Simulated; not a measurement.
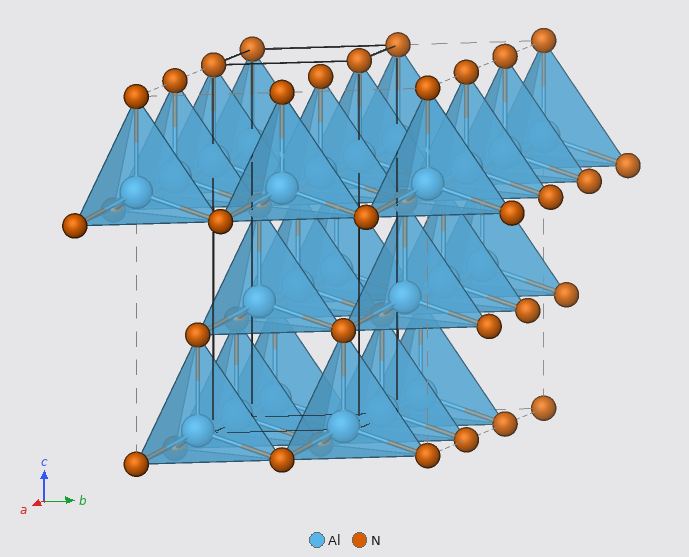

Crystal structure, polyhedral style, seen slightly off an axis. The drawing covers 3×2×1 cells, and the solid lines enclose one conventional unit cell. Some neighbours outside the box are added.

AlN, space group R3m (No. 160), a = 3.09 Å, b = 3.09 Å, c = 7.57 Å, α = 90.00°, β = 90.00°, γ = 120.00°.

Results below were computed with DFT r2SCAN, scalar-relativistic, plane waves, PAW; the settings were a cutoff energy of 500 eV, k-points about 0.25 Å⁻¹ apart, Gaussian smearing of 0.05 eV, no spin polarisation.

Q: Does it come out as a metal, or with a gap?

A: An insulator at this level, with a gap of 3.71 eV on the k-mesh (the true edges may lie between mesh points, so the gap can be somewhat smaller).

Q: Would the cell expand or shrink if it could?

A: The computed pressure is 0.9 GPa (compressed: it would expand). The stress isn't hydrostatic: its largest component is 2.4 GPa in size.

Its origin is a structure listed in the Materials Project. The cell was then strained or its atoms displaced on purpose. It was run through an electronic-structure code as a DFT input.

Time and hardware: the r2SCAN single point behind this (2 atoms in its input) took 14 s on one thread of AMD EPYC (Zen 3), with a peak memory of 0.38 GiB. Launch command: `dft run input.yaml --threads 1 --pin off --max-ram 2560MiB --backend cpu --events-out ev --progress --plain --runs-dir out`. The host was shared with other jobs. The program was a development build.
